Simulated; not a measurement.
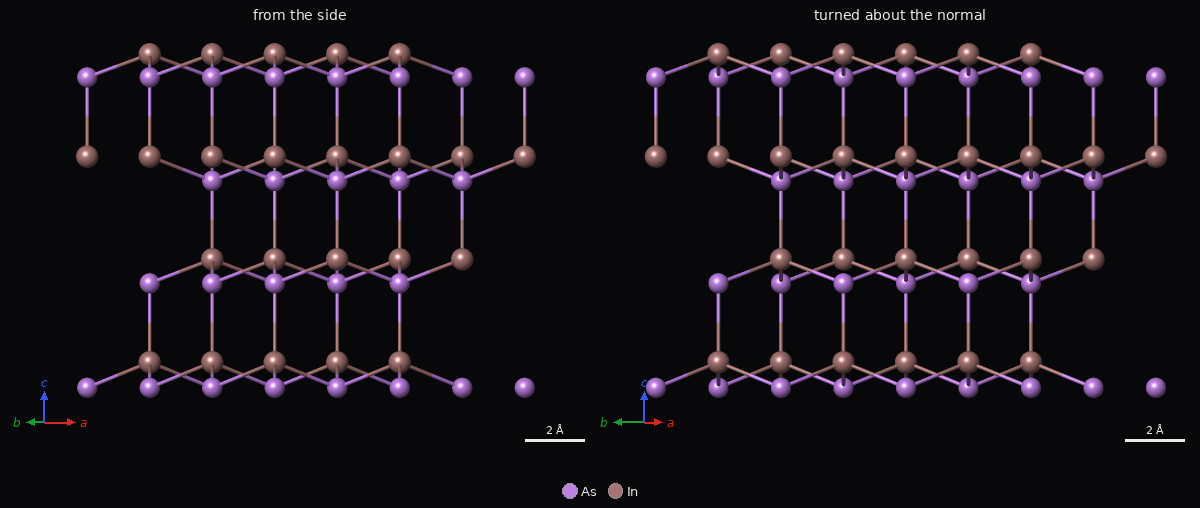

A ball-and-stick picture of a periodic slab, seen from the side and turned about the normal. The surface normal points up in side views; the vacuum is left out. 2×3 cells are drawn in the plane, with atoms at the edges repeated.

The cell holds 4 In, 4 As. The slab was cut from bulk InAs (F-43m).

> Give the termination of both faces.

The top face ends in In, the bottom face in As. The faces differ, so the slab can carry a dipole.

> What is the thickness of the slab?

About 11 Å from the lowest to the highest atom.

> State the number of planes and their content from above.

Eight planes: In / As / In / As / In / As / In / As.

> Index the surface.

(1 1 1).

Results below were computed with DFT PBEsol, scalar-relativistic, plane waves, PAW; the settings were a kinetic-energy cutoff of 420 eV, k-points on a 9×9×1 grid, Gaussian smearing of 0.1 eV, no spin polarisation.

> Give the work function of each face.

3.43 eV at the top and 5.74 eV at the bottom.

Its origin is a structure based on an entry of the Crystallography Open Database, from which, or from its relaxed cell, a slab was cut. The atoms were relaxed in a fixed cell with the program, DFT PBEsol, scalar-relativistic, plane waves, PAW.

Run time: the PBEsol relaxation behind this (8 atoms in its input) took 2.3 min of wall time on one thread of Intel Xeon Platinum 8259CL (Skylake/Cascade Lake), with a peak memory of 0.76 GiB. Launch command: `dft run input.yaml --threads 1 --pin off --max-ram 2560MiB --backend cpu --events-out ev --progress --plain --runs-dir out`. The host was shared, and the program was a development build.
